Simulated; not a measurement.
RbAsF6

Space group R-3. The cell comes from a database of computed structures, not from a measurement.

```
Rb As F
1.0
     7.43492    0.00000    0.00000
    -3.71746    6.43883    0.00000
     0.00000    0.00000    7.42764
Rb As F
3 3 18
Direct
  0.33333 0.66667 0.16667
  0.00000 0.00000 0.50000
  0.66667 0.33333 0.83333
  0.00000 0.00000 0.00000
  0.66667 0.33333 0.33333
  0.33333 0.66667 0.66667
  0.88107 0.39673 0.19635
  0.54774 0.73007 0.52968
  0.21440 0.06340 0.86301
  0.60327 0.48433 0.19635
  0.26993 0.81767 0.52968
  0.93660 0.15100 0.86301
  0.15100 0.21440 0.13699
  0.81767 0.54774 0.47032
  0.48433 0.88107 0.80365
  0.06340 0.84900 0.13699
  0.73007 0.18233 0.47032
  0.39673 0.51567 0.80365
  0.78560 0.93660 0.13699
  0.45226 0.26993 0.47032
  0.11893 0.60327 0.80365
  0.51567 0.11893 0.19635
  0.18233 0.45226 0.52968
  0.84900 0.78560 0.86301
```

All numbers below come from DFT r2SCAN, scalar-relativistic, plane waves, PAW.

Q: How does the converged density differ from a superposition of free atoms?

A: As–F (1.75 Å): Δρ is +0.09 e/Å³ at the midpoint, with a peak of 0.28 e/Å³ 0.7 Å from F: bond charge of a polar bond. F–Rb (2.94 Å): Δρ is −0.009 e/Å³ at the midpoint, so little or no bond charge builds up halfway. Over the whole cell, outside the masked cores, the largest gain, 0.28 e/Å³, lies 0.6 Å from a fluorine nucleus and 1.1 Å from an arsenic one, and the largest loss lies at the edge of the masked core of As. In all about 0.23 e an atom is rearranged against the free atoms. Bader charges: Rb +0.95, As +3.26 and F −0.70 e.

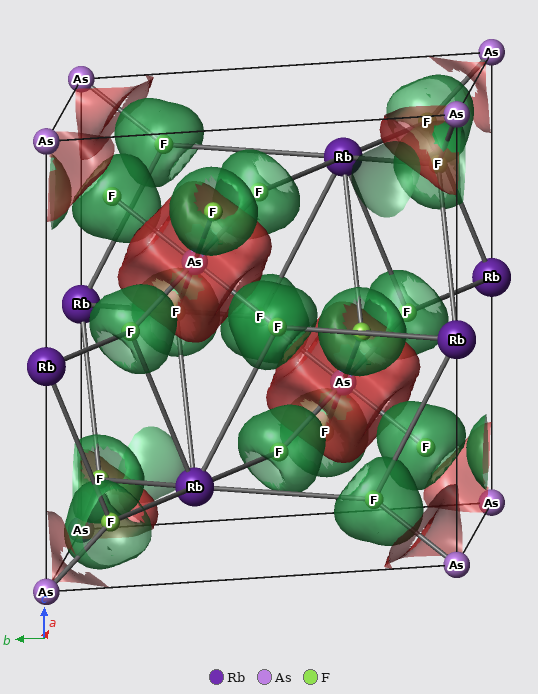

Computed deformation density: green surfaces at +0.08 and red ones at −0.08 e/Å³, in the conventional cell seen at an oblique angle (the regions close to the nuclei are left out).

Cores are masked to 1.0 Å (Rb), 0.8 Å (As) and 0.6 Å (F).

Core electrons are frozen (PAW), so the fields are smoothed inside the atomic spheres.

Cost of the run: 68 s on 2 threads of Arm Neoverse N1, with other jobs on the host, peak memory 0.74 GiB.
